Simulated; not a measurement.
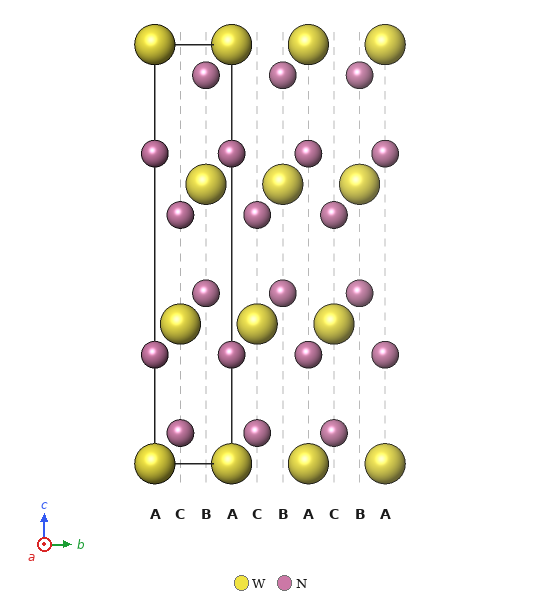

Projection along an edge of the hexagonal mesh, stacking direction c upwards. The dashed lines mark the three columns A (0, 0), B (1/3, 2/3) and C (2/3, 1/3). The sequence starts with the first layer at or above the cell's origin.

WN2 (space group R-3m, No. 166). Coordinates: coordinates from a relaxation with DFT PBE+D3(BJ), scalar-relativistic, plane waves, PAW.

List the layers of one repeat.

Answer. W(A) – N(C) – N(A) – W(C) – N(B) – N(C) – W(B) – N(A) – N(B) (nine layers in 14.21 Å).

How are the N layers alone stacked?

Answer. N layers alone: CABCAB, the cubic close-packed type.

Which positions between or in the N layers do the other atoms fill?

Answer. W: three octahedral sites in each hexagonal cell. Three of the six gaps between N layers are empty, 2.66 Å wide.

What short polytype symbol fits?

Answer. Polytype symbol 3R, the symbol of a layered MX2 polytype (number of slabs in the repeat and lattice).

Heights of the layers:

| layer | atoms (column) | height (Å) | to next (Å) |
| --- | --- | --- | --- |
| 1 | W(A) | 0.00 | 1.04 |
| 2 | N(C) | 1.04 | 2.66 |
| 3 | N(A) | 3.70 | 1.04 |
| 4 | W(C) | 4.74 | 1.04 |
| 5 | N(B) | 5.78 | 2.66 |
| 6 | N(C) | 8.43 | 1.04 |
| 7 | W(B) | 9.47 | 1.04 |
| 8 | N(A) | 10.51 | 2.66 |
| 9 | N(B) | 13.17 | 1.04 |

A run of the PBE+D3(BJ) cell relaxation behind this (3 atoms in its input) took 37 s of wall time on one thread of Intel Xeon 6975P-C (Granite Rapids). Command: `dft run input.yaml --threads 1 --pin off --max-ram 2560MiB --backend cpu --events-out ev --progress --plain --runs-dir out`. The host was shared with other jobs. The program was a development build.
